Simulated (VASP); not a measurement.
## Optical-spectrum calculation of Mo (part 1 of 3)

The run: optical-spectrum calculation of Mo (Im-3m, 1 atom in the cell). Method and program: Kohn-Sham DFT of a periodic cell, BEEF-vdW, VASP PAW PBE potentials, recommended, no spin polarisation (VASP 6.6.1).

The structure derives from a Materials Project entry.

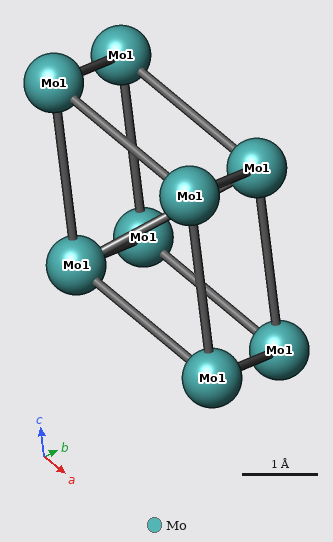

Figure 1. The structure as given in the input (ball-and-stick view of the cell of the calculation, seen slightly off an axis; atoms are numbered from 1 in the order of the input). Near neighbours in the crystal (not all of them lie inside the picture): Mo has 8 Mo at 2.74 Å.

## INCAR
```
SYSTEM = Mo
ALGO = Normal
CSHIFT = 0.1
EDIFF = 1E-6
ENCUT = 520
GGA = BF
ISIF = 2
ISMEAR = -1
LASPH = .True.
LCHARG = .False.
LOPTICS = .True.
LREAL = .False.
LUSE_VDW = .True.
LWAVE = .False.
NBANDS = 55
NEDOS = 2000
NELM = 80
PREC = Accurate
SIGMA = 0.05
ZAB_VDW = -1.8867
```

## KPOINTS
```
k-points
0
Gamma
  12 12 12
  0 0 0
```

## POSCAR
```
Mo
2.7432
   -0.577358184565      0.577358184565      0.577358184565
    0.577358184565     -0.577358184565      0.577358184565
    0.577358184565      0.577358184565     -0.577358184565
Mo
1
Direct
    0.0000000000      0.0000000000      0.0000000000
```

Command:
```bash
cat potpaw_PBE.64/Mo_sv/POTCAR > POTCAR
mpirun -np 1 vasp_std > vasp.out
```

## OSZICAR
```
N       E                     dE             d eps       ncg     rms          rms(c)
DAV:   1     0.163120273171E+03    0.16312E+03   -0.39063E+03  7936   0.260E+02
DAV:   2    -0.191990929069E+01   -0.16504E+03   -0.15205E+03  9134   0.129E+02
DAV:   3    -0.803904592440E+01   -0.61191E+01   -0.60577E+01  9464   0.250E+01
DAV:   4    -0.804436212228E+01   -0.53162E-02   -0.53159E-02  9062   0.689E-01
DAV:   5    -0.804436428005E+01   -0.21578E-05   -0.21565E-05  9247   0.141E-02    0.111E+01
DAV:   6    -0.769912996463E+01    0.34523E+00   -0.51620E-02  8809   0.201E+00    0.343E+00
DAV:   7    -0.765521692515E+01    0.43913E-01   -0.17247E-02  9095   0.983E-01    0.841E-01
DAV:   8    -0.765581156281E+01   -0.59464E-03   -0.37270E-03  9080   0.218E-01    0.137E-01
DAV:   9    -0.765596400805E+01   -0.15245E-03   -0.62407E-05  9320   0.275E-02    0.743E-02
DAV:  10    -0.765597430256E+01   -0.10295E-04   -0.76606E-06  9141   0.141E-02    0.663E-03
DAV:  11    -0.765597408476E+01    0.21780E-06   -0.21182E-07  6258   0.156E-03
   1 F= -.76559741E+01 E0= -.76546537E+01  d E =-.264087E-02
 imaginary and real dielectric function
```

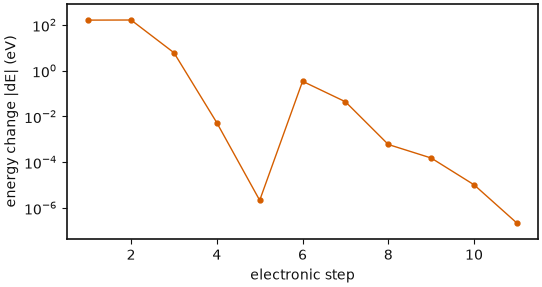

Figure 2. Convergence of the self-consistent field: energy change |dE| against the electronic step. It takes 11 electronic steps. The density is held fixed in the first few steps, and dE rises again when its update begins.

## Parts of OUTCAR
```
SYSTEM = Mo
   EDIFF = 1E-6
   ENCUT = 520
   GGA = BF
   ISIF = 2
   ISMEAR = -1
   LASPH = .True.
   LREAL = .False.
   NELM = 80
   PREC = Accurate

 ion  position               nearest neighbor table
   1  0.000  0.000  0.000-

  LATTYP: Found a body centered cubic cell.
 ALAT       =     3.1676179438

  Lattice vectors:

 A1 = (  -1.5838089719,   1.5838089719,   1.5838089719)
 A2 = (   1.5838089719,  -1.5838089719,   1.5838089719)
 A3 = (   1.5838089719,   1.5838089719,  -1.5838089719)

Analysis of symmetry for initial positions (statically):
=====================================================================
 Subroutine PRICEL returns:
 Original cell was already a primitive cell.

 Routine SETGRP: Setting up the symmetry group for a
 body centered cubic supercell.

 Subroutine GETGRP returns: Found 48 space group operations
 (whereof 48 operations were pure point group operations)
 out of a pool of 48 trial point group operations.

The static configuration has the point symmetry O_h .

Analysis of symmetry for dynamics (positions and initial velocities):
=====================================================================
 Subroutine PRICEL returns:
 Original cell was already a primitive cell.

 Routine SETGRP: Setting up the symmetry group for a
 body centered cubic supercell.

 Subroutine GETGRP returns: Found 48 space group operations
 (whereof 48 operations were pure point group operations)
 out of a pool of 48 trial point group operations.

The dynamic configuration has the point symmetry O_h .

 Subroutine INISYM returns: Found 48 space group operations
 (whereof 48 operations are pure point group operations),
 and found     1 'primitive' translations

----------------------------------------------------------------------------------------

                                     Primitive cell

  volume of cell :      15.8916

  direct lattice vectors                    reciprocal lattice vectors
    -1.583808972  1.583808972  1.583808972     0.000000000  0.315694638  0.315694638
     1.583808972 -1.583808972  1.583808972     0.315694638  0.000000000  0.315694638
     1.583808972  1.583808972 -1.583808972     0.315694638  0.315694638  0.000000000

  length of vectors
     2.743237609  2.743237609  2.743237609     0.446459639  0.446459639  0.446459639

  position of ions in fractional coordinates (direct lattice)
     0.000000000  0.000000000  0.000000000

  ion indices of the primitive-cell ions
   primitive index   ion index
                 1           1

----------------------------------------------------------------------------------------

 KPOINTS: k-points

Automatic generation of k-mesh.
 Grid dimensions read from file:
 generate k-points for:   12   12   12

 Generating k-lattice:

  Cartesian coordinates                     Fractional coordinates (reciprocal lattice)
     0.000000000  0.026307886  0.026307886     0.083333333  0.000000000  0.000000000
     0.026307886  0.000000000  0.026307886     0.000000000  0.083333333  0.000000000
     0.026307886  0.026307886  0.000000000     0.000000000  0.000000000  0.083333333

  Length of vectors
     0.037204970  0.037204970  0.037204970

  Shift w.r.t. Gamma in fractional coordinates (k-lattice)
     0.000000000  0.000000000  0.000000000

 Subroutine IBZKPT returns following result:
 ===========================================

 Found     72 irreducible k-points:

 Following reciprocal coordinates:
            Coordinates               Weight
  0.000000  0.000000  0.000000      1.000000
  0.083333  0.000000  0.000000     12.000000
  0.166667  0.000000  0.000000     12.000000
  0.250000  0.000000  0.000000     12.000000
  0.333333  0.000000  0.000000     12.000000
  0.416667  0.000000  0.000000     12.000000
  0.500000  0.000000  0.000000      6.000000
  0.083333  0.083333  0.000000     24.000000
  0.166667  0.083333  0.000000     48.000000
  0.250000  0.083333  0.000000     48.000000
  0.333333  0.083333  0.000000     48.000000
  0.416667  0.083333  0.000000     48.000000
  0.166667  0.166667  0.000000     24.000000
  0.250000  0.166667  0.000000     48.000000
  0.333333  0.166667  0.000000     48.000000
  0.416667  0.166667  0.000000     24.000000
  0.250000  0.250000  0.000000     24.000000
  0.333333  0.250000  0.000000     48.000000
  0.333333  0.333333  0.000000      8.000000
  0.083333  0.083333  0.083333      8.000000
  0.166667  0.083333  0.083333     24.000000
  0.250000  0.083333  0.083333     24.000000
  0.333333  0.083333  0.083333     24.000000
  0.416667  0.083333  0.083333     12.000000
 -0.083333  0.083333  0.083333      6.000000
  0.166667  0.166667  0.083333     24.000000
  0.250000  0.166667  0.083333     48.000000
  0.333333  0.166667  0.083333     48.000000
 -0.166667  0.166667  0.083333     24.000000
  0.250000  0.250000  0.083333     24.000000
  0.333333  0.250000  0.083333     24.000000
 -0.250000  0.250000  0.083333     24.000000
 -0.166667  0.250000  0.083333     24.000000
 -0.333333  0.333333  0.083333     24.000000
 -0.250000  0.333333  0.083333     48.000000
 -0.416667  0.416667  0.083333     24.000000
 -0.333333  0.416667  0.083333     48.000000
 -0.250000  0.416667  0.083333     24.000000
  0.500000  0.500000  0.083333     12.000000
 -0.416667  0.500000  0.083333     48.000000
 -0.333333  0.500000  0.083333     48.000000
 -0.416667 -0.416667  0.083333     24.000000
 -0.333333 -0.416667  0.083333     24.000000
  0.166667  0.166667  0.166667      8.000000
  0.250000  0.166667  0.166667     24.000000
  0.333333  0.166667  0.166667     12.000000
 -0.166667  0.166667  0.166667      6.000000
  0.250000  0.250000  0.166667     24.000000
 -0.250000  0.250000  0.166667     24.000000
 -0.333333  0.333333  0.166667     24.000000
 [... further k-points ...]
   k-points           NKPTS =     72   k-points in BZ     NKDIM =     72   number of bands    NBANDS=     55
   number of dos      NEDOS =   2000   number of ions     NIONS =      1
   total plane-waves  NPLWV =   8000
   dimension x,y,z NGX =    20 NGY =   20 NGZ =   20
   dimension x,y,z NGXF=    40 NGYF=   40 NGZF=   40
   ions per type =               1
   NGX,Y,Z   is equivalent  to a cutoff of  12.12, 12.12, 12.12 a.u.
   NGXF,Y,Z  is equivalent  to a cutoff of  24.24, 24.24, 24.24 a.u.
 SYSTEM =  Mo
   PREC   = accura    normal or accurate (medium, high low for compatibility)
   ISTART =      0    job   : 0-new  1-cont  2-samecut
   ICHARG =      2    charge: 1-file 2-atom 10-const
   ISPIN  =      1    spin polarized calculation?
   LNONCOLLINEAR =      F non collinear calculations
   LSORBIT =      F    spin-orbit coupling
   LASPH  =      T    aspherical Exc in radial PAW
   ENCUT  =  520.0 eV  38.22 Ry    6.18 a.u.   5.10  5.10  5.10*2*pi/ulx,y,z
   NELM   =     80;   NELMIN=  2; NELMDL= -5     # of ELM steps
   EDIFF  = 0.1E-05   stopping-criterion for ELM
   LREAL  =      F    real-space projection
   EDIFFG = 0.1E-04   stopping-criterion for IOM
   NSW    =      0    number of steps for IOM
   IBRION =     -1    ionic relax: 0-MD 1-quasi-New 2-CG
   NFREE  =      0    steps in history (QN), initial steepest desc. (CG)
   ISIF   =      2    stress and relaxation
   ISYM   =      2    0-nonsym 1-usesym 2-fastsym
   POTIM  = 0.5000    time-step for ionic-motion
   TEBEG  =    0.0;   TEEND  =   0.0 temperature during run
   PSTRESS=    0.0 pullay stress
   NELECT =      14.0000    total number of electrons
   NUPDOWN=      -1.0000    fix difference up-down
   EMIN   =  10.00;   EMAX   =-10.00  energy-range for DOS
   EFERMI =   0.00;   METHOD = LEGACY
   ISMEAR =    -1;   SIGMA  =   0.05  broadening in eV -4-tet -1-fermi 0-gaus
   EFERMI_NEDOS =   21; number of points for ismear=-14 and -15
   IALGO  =     38    algorithm
   IMIX   =      4    mixing-type and parameters
     AMIX     =   0.40;   BMIX     =  1.00
     AMIX_MAG =   1.60;   BMIX_MAG =  1.00
  volume/ion in A,a.u.               =      15.89       107.24
  Fermi-wavevector in a.u.,A,eV,Ry     =   1.569380  2.965698 33.510508  2.462953
  Thomas-Fermi vector in A             =   2.671271
   LORBIT       =      0    0 simple, 1 ext, 2 COOP (PROOUT), +10 PAW based schemes
   GGA     = BF    functional components
   LHFCALC =     F    Hartree Fock is set to
   AEXX    =    0.0000 exact exchange contribution
   IVDW_NL    =     1    kernel type
   BPARAM     = 6.3000
   IVDW    =     0    specifies the selected vdW correction
   LEPSILON=     F    determine dielectric tensor
   LRPA    =     F    only Hartree local field effects (RPA)
 non-spin polarized calculation
  energy-cutoff  :      520.00
  volume of cell :       15.89
 maximum number of plane-waves:       442
   NGX = 11   NGY = 11   NGZ = 11

 number of electron      14.0000005 magnetization

 Free energy of the ion-electron system (eV)
  ---------------------------------------------------
  ext. energy  EPLUGINS =         0.00000000
  ---------------------------------------------------
  free energy    TOTEN  =        -7.65597408 eV

  energy without entropy =       -7.65333322  energy(sigma->0) =       -7.65465365

 E-fermi :  11.9863     XC(G=0): -13.5075     alpha+bet :-19.6609

 val. band max:       11.9479773829   @ k =  -0.1667   0.2500   0.0833
 cond. band min:      11.9915789211   @ k =   0.5000   0.5000   0.0833
 fundamental gap:      0.0436015382
 Fermi energy:        11.9863422150

 k-point     1 :       0.0000    0.0000    0.0000
  band No.  band energies     occupation
      1     -49.4955      2.00000
      2     -22.7554      2.00000
      3     -22.7554      2.00000
      4     -22.7554      2.00000
      5       4.9465      2.00000
      6      10.6956      2.00000
      7      10.6956      2.00000
      8      10.6956      2.00000
      9      13.6525      0.00000
     10      13.6525      0.00000
     11      26.9223      0.00000
     12      26.9223      0.00000
     13      26.9223      0.00000
     14      38.1192      0.00000
     15      38.1192      0.00000
     16      41.7741      0.00000
     17      41.7741      0.00000
     18      41.7741      0.00000
     19      47.7954      0.00000

 k-point     2 :       0.0833    0.0000    0.0000
  band No.  band energies     occupation
      1     -49.4796      2.00000
      2     -22.8478      2.00000
      3     -22.7841      2.00000
      4     -22.7560      2.00000
      5       5.2430      2.00000
      6      10.5321      2.00000
      7      10.6655      2.00000
      8      10.9731      2.00000
      9      13.4260      0.00000
     10      13.6583      0.00000
     11      27.1291      0.00000
     12      27.4217      0.00000
     13      27.4580      0.00000
     14      36.1980      0.00000
     15      37.4103      0.00000
     16      41.3033      0.00000
     17      41.5960      0.00000
     18      44.3054      0.00000
     19      46.6877      0.00000

 k-point     3 :       0.1667    0.0000    0.0000
  band No.  band energies     occupation
      1     -49.4361      2.00000
      2     -23.0956      2.00000
      3     -22.8617      2.00000
      4     -22.7577      2.00000
      5       6.0281      2.00000
      6      10.1156      2.00000
      7      10.5261      2.00000
      8      11.7788      1.96899
      9      13.1022      0.00000
     10      13.6969      0.00000
     11      27.4003      0.00000
     12      28.3790      0.00000
     13      28.8319      0.00000
     14      34.2247      0.00000
     15      36.0764      0.00000
     16      39.2809      0.00000
     17      41.2620      0.00000
     18      44.7818      0.00000
     19      45.6709      0.00000

 k-point     4 :       0.2500    0.0000    0.0000
  band No.  band energies     occupation
      1     -49.3762      2.00000
      2     -23.4242      2.00000
      3     -22.9662      2.00000
      4     -22.7601      2.00000
      5       6.8850      2.00000
      6       9.6048      2.00000
      7      10.5110      2.00000
      8      13.0257      0.00000
      9      13.1320      0.00000
     10      13.8068      0.00000
     11      26.8276      0.00000
     12      28.0110      0.00000
     13      30.9430      0.00000
     14      34.2055      0.00000
     15      36.0362      0.00000
     16      36.0542      0.00000
     17      39.3245      0.00000
     18      44.9751      0.00000
     19      45.9306      0.00000

 k-point     5 :       0.3333    0.0000    0.0000
  band No.  band energies     occupation
      1     -49.3155      2.00000
      2     -23.7424      2.00000
      3     -23.0689      2.00000
      4     -22.7626      2.00000
      5       7.1435      2.00000
      6       9.1459      2.00000
      7      11.3463      1.99999
      8      13.4360      0.00000
      9      13.9919      0.00000
     10      14.5323      0.00000
     11      25.5400      0.00000
     12      26.1932      0.00000
     13      32.8192      0.00000
     14      33.4791      0.00000
     15      36.1290      0.00000
     16      36.7197      0.00000
     17      37.3802      0.00000
     18      46.3216      0.00000
     19      46.7649      0.00000

 [... the levels of 34 k-points are left out ...]

 k-point    40 :      -0.4167    0.5000    0.0833
  band No.  band energies     occupation
      1     -49.2333      2.00000
      2     -23.9559      2.00000
      3     -23.2692      2.00000
      4     -22.8960      2.00000
      5       7.5001      2.00000
      6       9.3293      2.00000
      7      10.9676      2.00000
      8      12.9175      0.00000
      9      15.5278      0.00000
     10      17.6080      0.00000
     11      23.3070      0.00000
     12      25.7364      0.00000
     13      28.5453      0.00000
     14      33.0279      0.00000
     15      36.6950      0.00000
     16      39.7780      0.00000
     17      42.5644      0.00000
     18      44.1759      0.00000
     19      47.1544      0.00000

 [... further k-points ...]

 [bands above 19 left out]

------------------------ aborting loop because EDIFF is reached ----------------------------------------

  FORCE on cell =-STRESS in cart. coord.  units (eV):
  Direction    XX          YY          ZZ          XY          YZ          ZX
  --------------------------------------------------------------------------------------
  -------------------------------------------------------------------------------------
  Total       -0.0053481     -0.0053481     -0.0053481      0.0000000     -0.0000000      0.0000000
  in kB       -0.5391944     -0.5391944     -0.5391944      0.0000000     -0.0000000      0.0000000
  external PRESSURE =      -0.5391944 kB  Pullay stress =       0.0000000 kB

 VOLUME and BASIS-vectors are now :
 -----------------------------------------------------------------------------
  energy-cutoff  :      520.00
  volume of cell :       15.89
      direct lattice vectors                 reciprocal lattice vectors
    -1.583808972  1.583808972  1.583808972     0.000000000  0.315694638  0.315694638
     1.583808972 -1.583808972  1.583808972     0.315694638  0.000000000  0.315694638
     1.583808972  1.583808972 -1.583808972     0.315694638  0.315694638  0.000000000

 POSITION                                       TOTAL-FORCE (eV/Angst)
```
